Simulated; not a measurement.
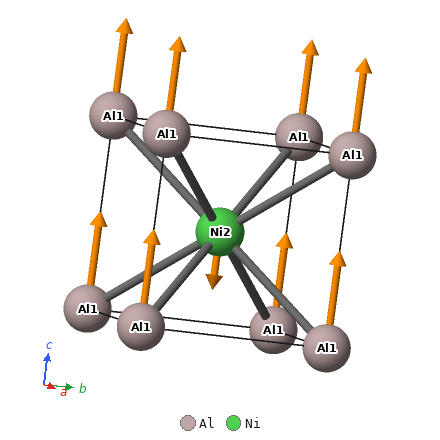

The system is AlNi (Pm-3m, No. 221; 2 atoms in the cell); the picture shows the reference structure; orange arrows give the pattern of the mode. The energy is mapped over a normal mode and a strain (zone-centre modes of the 2-atom cell of this scan) (x, y and z along the cube axes). The first coordinate is: amplitude of mode 6 (302 cm⁻¹), largest displacement in the unstrained cell; the second: equal normal strain along x, y and z. Nothing is relaxed (the pattern is fixed in fractional coordinates). The grid has 11 × 7 points; 42 points were computed and 35 follow by symmetry. Points are written as (first, second). Energies: meV per cell, counted from the lowest grid point. The runs have no spin polarisation; a magnetic state may lie lower. These are results of DFT PBEsol, scalar-relativistic, plane waves, PAW, not measurements. Settings: cutoff 520 eV, k-mesh 16×16×16, gaussian smearing 0.15 eV, no spin polarisation.

Its coordinates:

```
CELL_PARAMETERS angstrom
2.86182 0.00000 0.00000
0.00000 2.86182 0.00000
0.00000 0.00000 2.86182
ATOMIC_POSITIONS crystal
Al 0.00000 0.00000 0.00000
Ni 0.50000 0.50000 0.50000
```

Range: amplitude of mode 6 (302 cm⁻¹), largest displacement in the unstrained cell from −0.095 to 0.095 Å; equal normal strain along x, y and z from −2.50 to 2.50 %.

**Predict the map.**

The lowest grid point is at (0.000 Å, 0.00 %). No other kind of well shows on this grid. The highest grid point, (−0.095 Å, −2.50 %), lies 153 meV above the lowest.

| second ↓, first → | −0.095 | −0.076 | −0.057 | −0.038 | −0.019 | 0.000 | 0.019 | 0.038 | 0.057 | 0.076 | 0.095 |
| --- | --- | --- | --- | --- | --- | --- | --- | --- | --- | --- | --- |
| 2.50 | 111 | 95 | 82 | 73 | 67 | 65 | 67 | 73 | 82 | 95 | 111 |
| 1.67 | 80 | 62 | 48 | 38 | 32 | 30 | 32 | 38 | 48 | 62 | 80 |
| 0.83 | 63 | 43 | 27 | 16 | 10 | 8 | 10 | 16 | 27 | 43 | 63 |
| 0.00 | 60 | 38 | 21 | 10 | 2 | 0 | 2 | 10 | 21 | 38 | 60 |
| −0.83 | 73 | 50 | 31 | 18 | 11 | 8 | 11 | 18 | 31 | 50 | 73 |
| −1.67 | 104 | 78 | 59 | 45 | 37 | 34 | 37 | 45 | 59 | 78 | 104 |
| −2.50 | 153 | 126 | 105 | 90 | 81 | 78 | 81 | 90 | 105 | 126 | 153 |

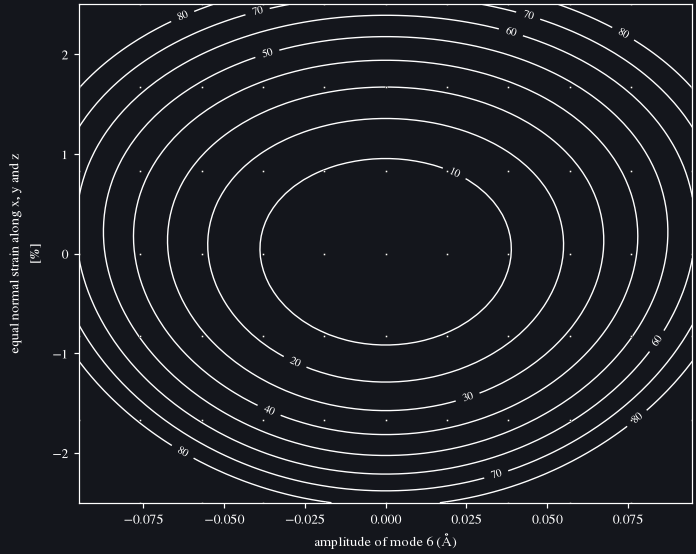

Drawn: contour lines labelled in meV (none above 80), dots at the grid points. Between grid points the surface is interpolated.

Time for the 42 points that were run: 11 min on 2 threads of Arm Neoverse N1 (shared host).

PAW datasets: the set soft_1.
